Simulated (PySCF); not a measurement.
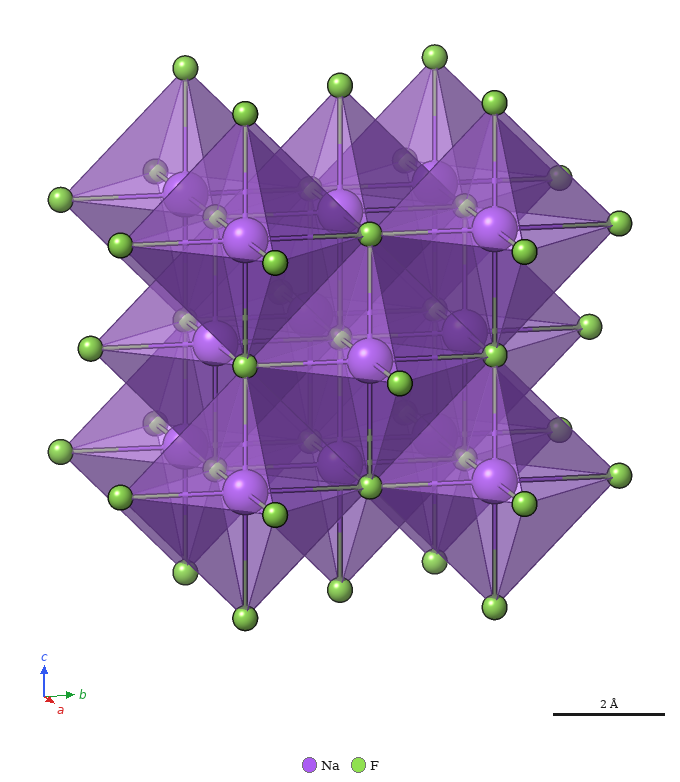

**Figure 1.** The structure (polyhedral view of the cell 4 times as large as that of the calculation, set on its symmetry axes, seen slightly off an axis; polyhedra are completed across the faces of the cell).

# G0W0 calculation of NaF

System: NaF (Fm-3m, 2 atoms in the cell).
Method: Kohn-Sham DFT of a periodic cell in Gaussian orbitals, PBE0, pob-tzvp-rev2 (all-electron), G0W0, no spin polarisation (PySCF 2.14.0).

The structure derives from an entry of the Crystallography Open Database.

### What the program printed
```
Discarded 0 diffused primitive functions, 0 contracted functions

******** <class 'pyscf.pbc.dft.krks.KRKS'> ********
method = KRKS
initial guess = minao
damping factor = 0
level_shift factor = 0
DIIS = <class 'pyscf.scf.diis.CDIIS'>
diis_start_cycle = 1
diis_space = 8
diis_damp = 0
SCF conv_tol = 1e-08
SCF conv_tol_grad = None
SCF max_cycles = 60
direct_scf = True
direct_scf_tol = 1e-13

******** PBC SCF flags ********
N kpts = 8
Exchange divergence treatment (exxdiv) = ewald
    madelung (= occupied orbital energy shift) = 0.26144445348190787
    Total energy shift due to Ewald probe charge = -1/2 * Nelec*madelung = -2.61444453482
DF object = <pyscf.pbc.df.df.GDF object>
XC functionals = pbe0
small_rho_cutoff = 0
radial grids:
    Treutler-Ahlrichs [JCP 102, 346 (1995); DOI:10.1063/1.469408] (M4) radial grids

becke partition: Becke, JCP 88, 2547 (1988); DOI:10.1063/1.454033
pruning grids: <function nwchem_prune>
grids dens level: 3
symmetrized grids: False
atomic radii adjust function: <function treutler_atomic_radii_adjust>
Set gradient conv threshold to 0.0001

******** <class 'pyscf.pbc.df.rsdf_builder._RSNucBuilder'> ********
mesh = [13 13 13] (2197 PWs)
ke_cutoff = 18.4853868472309
omega = 0.5399868174024676
exclude_d_aux = False
exclude_dd_block = True
j2c_eig_always = False
has_long_range = True
tot grids = 32488
cell vol = 168.535172  sum(weights) = 168.462448
nelec by numeric integration = 19.999616350728854
init E= -263.485971031707
  HOMO = -0.106811261335  LUMO = 0.216321741548  gap/eV = 8.79290
nelec by numeric integration = 19.999932013739237
cycle= 1 E= -262.086047429873  delta_E=  1.4  |g|= 1.54  |ddm|= 18.9
  HOMO = 0.0503992771852  LUMO = 0.306858070377  gap/eV = 6.97860
nelec by numeric integration = 19.99987477973668
cycle= 2 E= -262.065895659329  delta_E= 0.0202  |g|=  1.9  |ddm|= 1.49
  HOMO = -0.0565767431234  LUMO = 0.293789442477  gap/eV = 9.53395
nelec by numeric integration = 19.99991952608709
cycle= 3 E= -262.12606244758  delta_E= -0.0602  |g|= 0.27  |ddm|= 0.824
  HOMO = -0.0441002573634  LUMO = 0.296652520851  gap/eV = 9.27236
nelec by numeric integration = 19.999915176706207
cycle= 4 E= -262.127121157485  delta_E= -0.00106  |g|= 0.0354  |ddm|= 0.137
  HOMO = -0.0464237060646  LUMO = 0.296518858931  gap/eV = 9.33194
nelec by numeric integration = 19.99991612329489
cycle= 5 E= -262.127142304919  delta_E= -2.11e-05  |g|= 0.000461  |ddm|= 0.0185
  HOMO = -0.0464304350391  LUMO = 0.296557526594  gap/eV = 9.33318
nelec by numeric integration = 19.999916168793746
cycle= 6 E= -262.127142310973  delta_E= -6.05e-09  |g|= 0.000117  |ddm|= 0.00149
  HOMO = -0.0464207317358  LUMO = 0.296561801136  gap/eV = 9.33303
nelec by numeric integration = 19.999916169667134
cycle= 7 E= -262.127142311209  delta_E= -2.37e-10  |g|= 9.24e-07  |ddm|= 9.24e-05
  HOMO = -0.0464206864681  LUMO = 0.29656185716  gap/eV = 9.33303
nelec by numeric integration = 19.999916169725097
Extra cycle  E= -262.127142311209  delta_E= -1.14e-13  |g|= 6.58e-07  |ddm|= 2.3e-06
converged SCF energy = -262.127142311209
fit functions by k pair: [299]
levels (eV)
k  0.0000  0.0000  0.0000   -1039.478 -662.998 -51.430 -21.841 -21.793 -21.793 -21.793 -1.263 -1.263 -1.263 8.070 23.680 23.680 23.681 27.445
k  0.0000  0.0000  0.5000   -1039.479 -662.997 -51.418 -22.578 -21.803 -21.803 -20.892 -2.854 -1.520 -1.520 12.823 14.765 22.348 22.349 26.006
k  0.0000  0.5000  0.0000   -1039.479 -662.997 -51.418 -22.578 -21.803 -21.803 -20.892 -2.854 -1.520 -1.520 12.822 14.765 22.348 22.350 26.005
k  0.0000  0.5000  0.5000   -1039.479 -662.998 -51.414 -21.921 -21.842 -21.842 -21.581 -2.568 -1.686 -1.686 15.016 15.615 18.673 21.906 21.907
k  0.5000  0.0000  0.0000   -1039.479 -662.997 -51.418 -22.578 -21.803 -21.803 -20.892 -2.854 -1.520 -1.520 12.822 14.766 22.347 22.349 26.006
k  0.5000  0.0000  0.5000   -1039.479 -662.998 -51.414 -21.921 -21.842 -21.842 -21.581 -2.568 -1.686 -1.686 15.016 15.615 18.673 21.907 21.907
k  0.5000  0.5000  0.0000   -1039.479 -662.998 -51.414 -21.921 -21.842 -21.842 -21.581 -2.568 -1.686 -1.686 15.016 15.615 18.673 21.907 21.907
k  0.5000  0.5000  0.5000   -1039.479 -662.997 -51.418 -22.578 -21.803 -21.803 -20.892 -2.854 -1.520 -1.520 12.822 14.766 22.348 22.349 26.005
Mulliken charges [ 0.99956 -0.99956]

******** <class 'pyscf.pbc.gw.krgw_ac.KRGWAC'> ********
method = KRGWAC
GW nocc = 8, nvir = 27, nkpts = 8
frozen orbitals = 2
orbital list = [7, 8, 9, 10, 11, 12]
off-diagonal self-energy = False
GW density matrix = False
density-fitting for exchange = False
outcore for self-energy= False
finite size corrections = True
grids for finite size corrections = False
broadening parameter = 5.000e-03
number of grids = 100
analytic continuation method = pade
imaginary frequency cutoff = 5.0
Pade points = 18
Pade step ratio = 0.667
use perturbative linearized QP eqn = False
QPE max iter = 100
QPE tolerance = 1.0e-06

WARN: GW QP energies may not be sorted from min to max
```

This output came from the following input.

### The input
```python
import json
import numpy as np
from pyscf.pbc import gto, scf, dft, df

cell = gto.Cell()
cell.basis = 'pob-tzvp-rev2'
cell.fromfile('NaF.cif')
cell.exp_to_discard = 0.1
cell.precision = 1e-08
cell.max_memory = 5880  # MB
cell.verbose = 4
cell.build()

res = {}
kpts = cell.make_kpts([2, 2, 2])
mf = dft.KRKS(cell, kpts, xc='pbe0', exxdiv='ewald')
mf = mf.density_fit()
mf.with_df._cderi = 'cderi.h5'  # three-centre integrals saved by an earlier run on this cell, basis and mesh
mf.conv_tol = 1e-08
mf.max_cycle = 60

mf.kernel()
res.update(converged=bool(mf.converged), e_tot=mf.e_tot, nelec=cell.nelectron, nao=cell.nao, mesh=list(map(int, cell.mesh)), a=cell.lattice_vectors().tolist(), coords=cell.atom_coords().tolist(),
           mo_energy=[np.real(x).tolist() for x in mf.mo_energy], mo_occ=[np.real(x).tolist() for x in mf.mo_occ])
import h5py
print('fit functions by k pair:', sorted({v['0'].shape[0] for v in h5py.File(mf.with_df._cderi)['j3c'].values()}))
res.update(kpts=cell.get_scaled_kpts(kpts).tolist())
res['parts'] = {k: float(np.real(v)) for k, v in mf.scf_summary.items() if np.isscalar(v)}
json.dump(res, open('results.json', 'w'))
if not mf.converged:
    raise SystemExit('SCF not converged')

print('levels (eV)')
for i, kp in enumerate(res['kpts'][:40]):
    print('k %7.4f %7.4f %7.4f  ' % tuple(kp), ' '.join('%.3f' % (x * 27.211386) for x in res['mo_energy'][i][:15]))

# Mulliken populations
dm, s = np.asarray(mf.make_rdm1()), np.asarray(mf.get_ovlp())
sites = cell.aoslice_by_atom()[:, 2:]
tot = np.einsum('kij,kji->i', dm, s).real / len(kpts)
res['mulliken'] = [cell.atom_charge(i) - tot[a0:a1].sum() for i, (a0, a1) in enumerate(sites)]
print('Mulliken charges', np.round(res['mulliken'], 5))

from pyscf.pbc.gw.krgw_ac import KRGWAC
gw = KRGWAC(mf, frozen=2)
gw.fc = True
orbs = list(range(7, 13))
gw.kernel(orbs=orbs)
res['orbs'] = orbs
res['qp'] = np.asarray(gw.mo_energy).real.tolist()
res['done'] = True
json.dump(res, open('results.json', 'w'))
```

### File NaF.cif
```
data_NaF
_cell_length_a 3.28097546
_cell_length_b 3.28097546
_cell_length_c 3.28097546
_cell_angle_alpha 60.00000000
_cell_angle_beta 60.00000000
_cell_angle_gamma 60.00000000
_space_group_name_H-M_alt 'P1'
_space_group_name_Hall 'P 1'
_space_group_IT_number 1
loop_
_space_group_symop_operation_xyz
'x,y,z'
loop_
_atom_site_label
_atom_site_type_symbol
_atom_site_symmetry_multiplicity
_atom_site_Wyckoff_symbol
_atom_site_fract_x
_atom_site_fract_y
_atom_site_fract_z
_atom_site_occupancy
Na1 Na 1 a 0.0000000000 0.0000000000 0.0000000000 1
F1 F 1 a 0.5000000000 0.5000000000 0.5000000000 1
```

Launched with:
```bash
OMP_NUM_THREADS=4 python -u run.py > log
```

### Summary

```json
{"quantity": "outcome", "value": "converged"}
{"quantity": "space group (tolerance 0.01 Å)", "value": "Fm-3m (225)"}
{"quantity": "electrons in bands", "value": "20"}
{"quantity": "free energy", "value": "−7132.8429 eV"}
{"quantity": "total energy", "value": "−7132.8429 eV"}
{"quantity": "quasiparticle gap", "value": "12.47 eV"}
{"quantity": "Fermi energy of the self-consistent step", "value": "−1.263 eV"}
{"quantity": "gap on the k-point mesh", "value": "9.33 eV"}
{"quantity": "hardware", "value": "4 threads of Arm Neoverse V2, 24 GiB of memory available, shared host"}
{"quantity": "wall time", "value": "2.2 min (CPU time 2.8 min)"}
{"quantity": "peak memory", "value": "0.79 GiB"}
```

### Notes

Notes on the run: GW QP energies may not be sorted from min to max. Points of doubt noted for this run: coarse mesh; mesh coarse for exact exchange; small mesh and basis. The k-point mesh may be coarse for a cell of this size, so the results may not be converged.
